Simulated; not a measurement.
One cell, run at 4 values of the smearing width.
The run: Al₂Cu (P4/mmm, 3 atoms in the cell), by DFT PBE, scalar-relativistic, plane waves, PAW; cutoff 420 eV, 10×10×14 k-mesh, cold smearing.
ΔE is the free energy less its value at the smallest setting, 0.01 eV.
Dashed lines or grey bands mark the tolerance: 1 meV/atom and 0.1 GPa.
Values: 0.3 eV, 0.1 eV, 0.05 eV and 0.01 eV.

**How do the results converge (to 1 meV/atom and 0.1 GPa)?**

The free energy is within 1 meV/atom of the smallest setting's value at every setting shown, 0.3 eV included. The largest deviation is 0.2 meV/atom. The pressure is within 0.1 GPa of the smallest setting's value at every setting shown, 0.3 eV included. The largest deviation is 0.02 GPa.

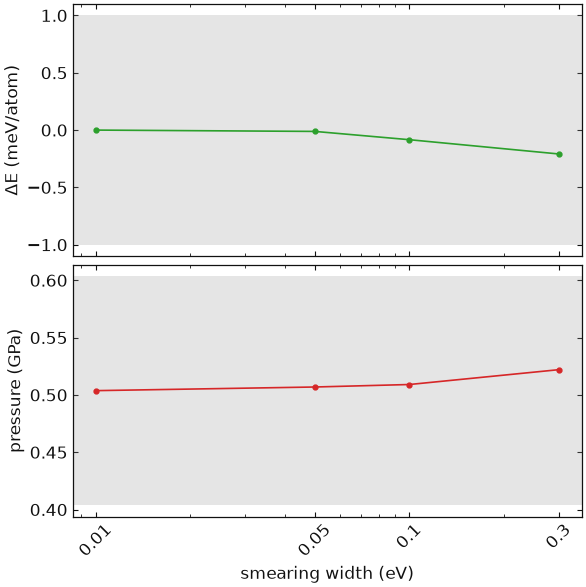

Cost: 4 timed runs behind this (PBE single point; inputs of 3 atoms) took 15 to 18 s of wall time each, on one thread of AMD EPYC (Zen 3). The hosts were shared with other jobs. The program was a development build.
